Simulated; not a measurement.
One cell, run at 4 values of the k-point mesh.
WC (P-6m2, 2 atoms in the cell); the program, DFT, PBE, all-electron LAPW, scalar-relativistic; cutoff 336.48 eV, Fermi–Dirac smearing of 0.05 eV.
ΔE is the free energy less its value at the densest setting, 18×18×17.
Dashed lines or grey bands mark the tolerance: 1 meV/atom and 0.1 GPa.
Values: 4×4×4, 6×6×6, 10×10×9 and 18×18×17.

### How do the results converge (to 1 meV/atom and 0.1 GPa)?

The free energy at the last setting but one, 10×10×9, is still more than 1 meV/atom from the densest setting's value, so the scan doesn't show it converged. It is off by +29 meV/atom at 4×4×4, +1.7 meV/atom at 6×6×6 and −1.9 meV/atom at 10×10×9. The pressure is within 0.1 GPa of the densest setting's value from 6×6×6 on. It is 9.23 GPa at 4×4×4 and 8.53 GPa at 18×18×17. The energy doesn't approach its limit from one side: k-point sampling isn't variational.

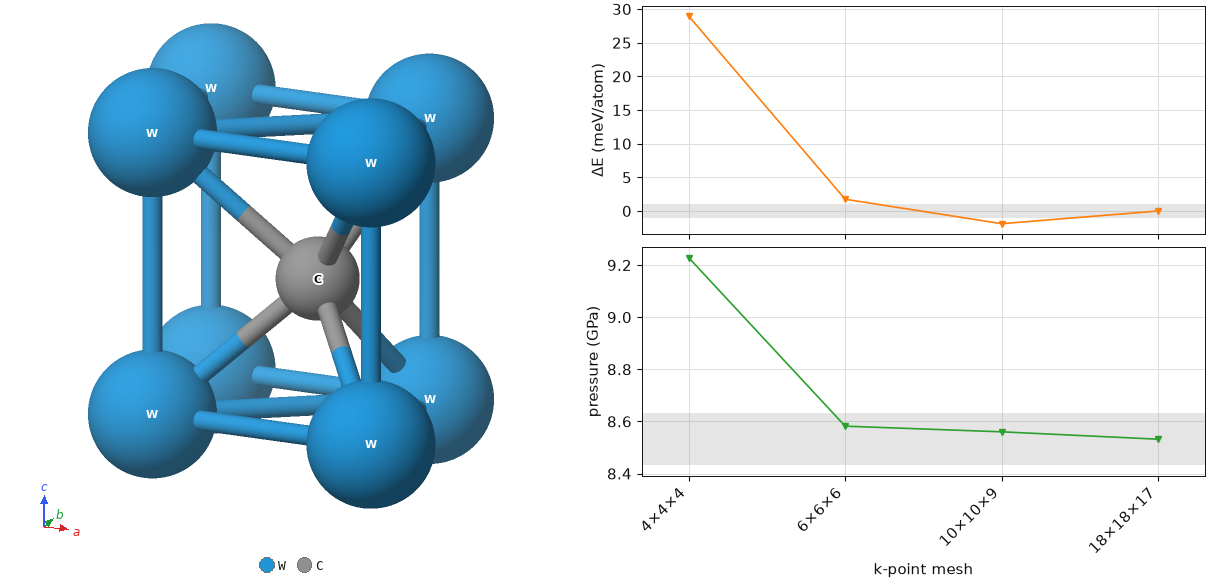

Beside the plot: the structure.

Cost: 4 timed runs behind this (inputs of 2 atoms) took 5.2 s to 1.8 min of wall time each, on one thread of Arm Neoverse V2. Launch command: `dft run input.yaml --threads 1 --pin off --max-ram 2048MiB --backend cpu --events-out ev --progress --plain --runs-dir out`. The hosts were shared, and the program was a development build.
